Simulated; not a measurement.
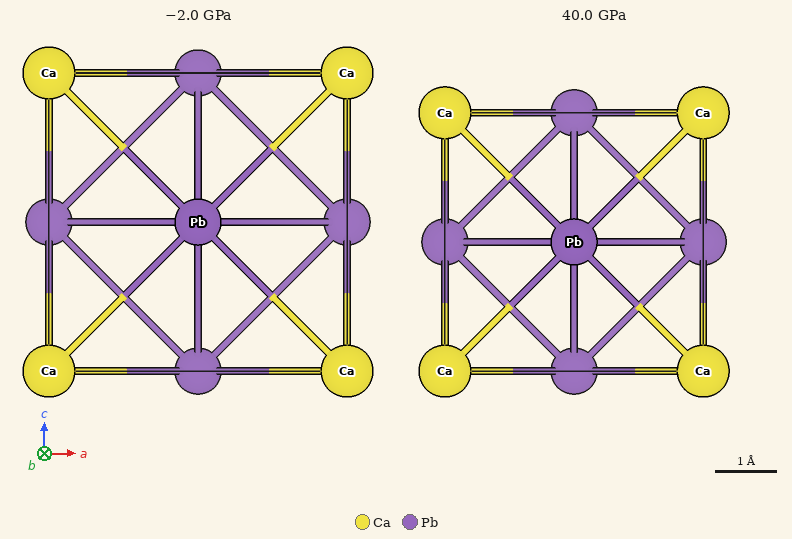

Solid CaPb3 (set up in Pm-3m), relaxed (cell and atoms) at several target pressures. The picture shows the first and the last member. A ball-and-stick model of the cell of the calculation, seen along the b axis.

Computed with an electronic-structure code: DFT PBEsol, scalar-relativistic, plane waves, PAW. Settings: plane-wave cutoff 420 eV; k-point mesh 10 × 10 × 10; occupations gaussian; smearing width 0.1 eV; no spin polarisation; cell and atoms relaxed; force threshold 0.008 eV/Å.

```
pressure (GPa)  volume (Å³/atom)  a (Å)
          −2.0            30.207  4.944
           0.0            28.724  4.862
           2.0            27.572  4.796
           5.0                 ?      ?
          10.0            24.517  4.611
          20.0            22.256  4.465
          40.0            19.646  4.283
```

### One row is withheld. What does the calculation give there?

Murnaghan's form V = V₀(1 + B′P/B₀)^(−1/B′), with V₀ = 28.724 Å³ from the row at zero pressure, fits the other rows with B₀ = 44.8 GPa and B′ = 4.02 (largest miss 0.034 Å³). At 5.0 GPa it gives 28.724 × (1 + 4.02 × 5.0/44.8)^(−1/4.02) = 26.194 Å³ per atom. The calculation gives 26.208 Å³/atom (a = 4.715 Å). The estimate is 0.014 Å³/atom too low. From the first member to the last: Ca–Pb 3.496 → 3.029 Å, Pb–Pb 3.496 → 3.029 Å.

The whole series:

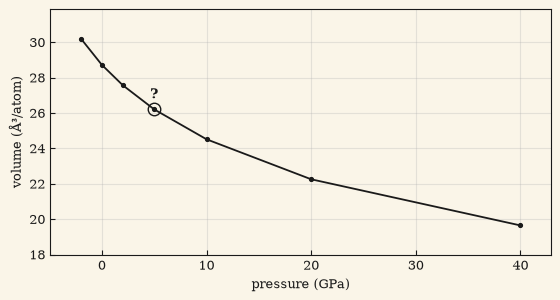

Whether another phase lies lower wasn't checked.

Time and hardware: 7 of the runs behind this (inputs of 4 atoms) took 33 to 42 s of wall time each (median 38 s), on one thread of Arm Neoverse V2 or Intel Xeon Platinum 8488C (Sapphire Rapids). Of these: PBEsol cell relaxation, 42 s. Launch command: `dft run input.yaml --threads 1 --pin off --max-ram 2560MiB --backend cpu --events-out ev --progress --plain --runs-dir out`. The hosts were shared with other jobs. The program was a development build.
